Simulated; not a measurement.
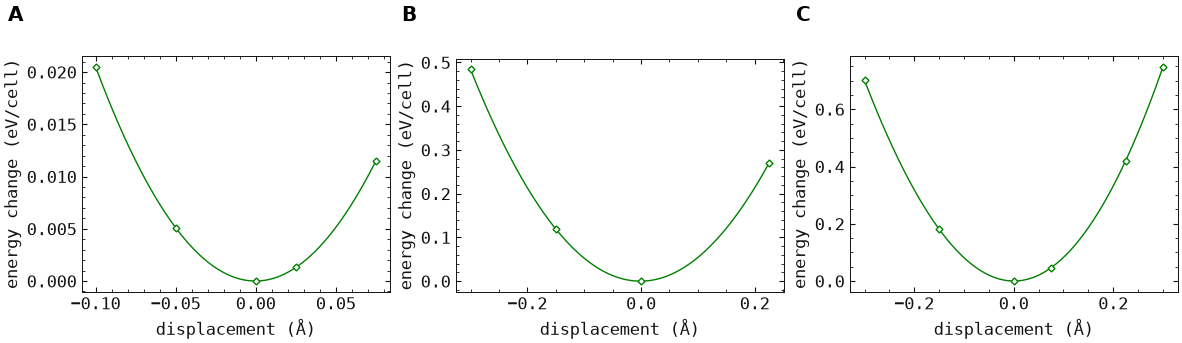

Each panel shows the energy change against displacement for one of these solids: AlGaN₂, P3m1 (No. 156), 10.9 Å³/atom, moved element Ga, direction [0.57735, 0.57735, 0.57735]; CdTe, F-43m (No. 216), 35.2 Å³/atom, moved element Te, direction [0.70711, 0.70711, 0.0]; ScAl₃, Pm-3m (No. 221), 17.0 Å³/atom, moved element Al, direction [0.70711, 0.70711, 0.0].

How it was computed, with an electronic-structure code: all atoms of one element of a crystal moved along a line, all else fixed, by plane-wave density functional theory with PAW datasets, free energies less that of the undisturbed cell, pressure positive in compression; scalar-relativistic. Level: r2SCAN, no spin polarisation.

Q: Match the panels to the solids.

A: A is CdTe (energy change from 0.0000 eV/cell to 0.0205 eV/cell); B is ScAl₃ (energy change from 0.0000 eV/cell to 0.4843 eV/cell); C is AlGaN₂ (energy change from 0.0000 eV/cell to 0.7482 eV/cell).

Cost: 15 of the runs behind this (r2SCAN single point; inputs of 2 to 4 atoms) needed 4.4 s to 2.7 min of wall time each (median 1.8 min), on 1 to 2 threads of various Arm Neoverse and Intel Xeon processors. The hosts were shared, so the times are rough. The program was a development build.
